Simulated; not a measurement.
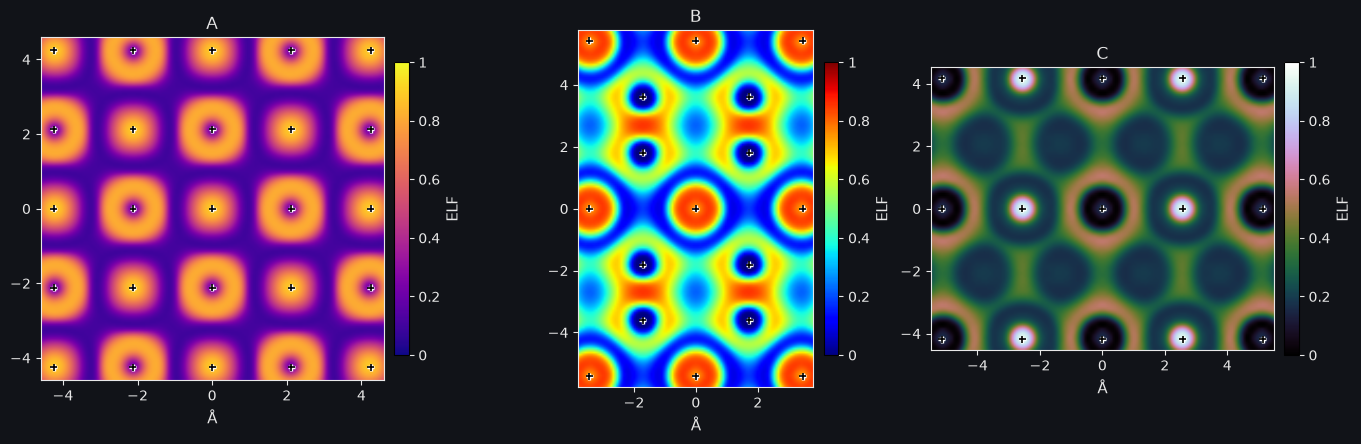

The ELF of 3 systems, each on a plane through atoms (crosses mark nuclei in the plane).

All numbers below come from DFT PBEsol, scalar-relativistic, plane waves, PAW.

System 1: HfB$_{2}$, the (110) plane of the conventional cell. Space group P6/mmm.

```yaml
crystal:
  lattice:
    - [3.12772, 0.00000, 0.00000]
    - [-1.56386, 2.70869, 0.00000]
    - [0.00000, 0.00000, 3.44634]
  atoms:
    - { symbol: Hf, position: [0.00000, 0.00000, 0.00000] }
    - { symbol: B, position: [0.33333, 0.66667, 0.50000] }
    - { symbol: B, position: [0.66667, 0.33333, 0.50000] }
```

System 2: AlCu$_{3}$, the (100) plane of the conventional cell. Space group P6₃/mmc; a cell that goes back to a database of computed crystals (as listed there, or changed since), not necessarily the ambient phase; computed without spin polarisation.

```cif
data_structure
_symmetry_space_group_name_H-M 'P 1'
_symmetry_Int_Tables_number 1
_cell_length_a 5.1407
_cell_length_b 5.1407
_cell_length_c 4.1788
_cell_angle_alpha 90.000
_cell_angle_beta 90.000
_cell_angle_gamma 120.000
_cell_volume 95.64
loop_
_atom_site_label
_atom_site_type_symbol
_atom_site_fract_x
_atom_site_fract_y
_atom_site_fract_z
_atom_site_occupancy
Al1 Al 0.66667 0.33333 0.25000 1
Al2 Al 0.33333 0.66667 0.75000 1
Cu1 Cu 0.33062 0.16531 0.75000 1
Cu2 Cu 0.83469 0.16531 0.75000 1
Cu3 Cu 0.83469 0.66938 0.75000 1
Cu4 Cu 0.66938 0.83469 0.25000 1
Cu5 Cu 0.16531 0.83469 0.25000 1
Cu6 Cu 0.16531 0.33062 0.25000 1
```

System 3: FeO, the (001) plane of the conventional cell. Space group Fm-3m; spin-polarised.

**Which map belongs to which system?**

Panel A is system 3, FeO: the plane holds Fe and O. Fe–O (2.12 Å): the ELF peaks at about 0.80 in the valence shell of O, 0.6 Å from its nucleus, and is about 0.15 at the midpoint; no localised pair shows between them. Panel B is system 1, HfB$_{2}$: the plane holds Hf and B. B–B (1.81 Å): the ELF peaks at about 0.85 between the atoms. Panel C is system 2, AlCu$_{3}$: the plane holds Al and Cu. Al–Cu (2.57 Å): the ELF is about 0.40 at the midpoint.

Run times: 3 timed runs behind this (PBEsol cell relaxation; inputs of 2 to 8 atoms) needed 21 s to 4.3 min of wall time each, on 1 to 2 threads of various AMD EPYC and Intel Xeon processors. Launch command of the longest: `dft run input.yaml --threads 1 --pin off --max-ram 2560MiB --backend cpu --events-out ev --progress --plain --runs-dir out`. The hosts were shared with other jobs. The program was a development build.
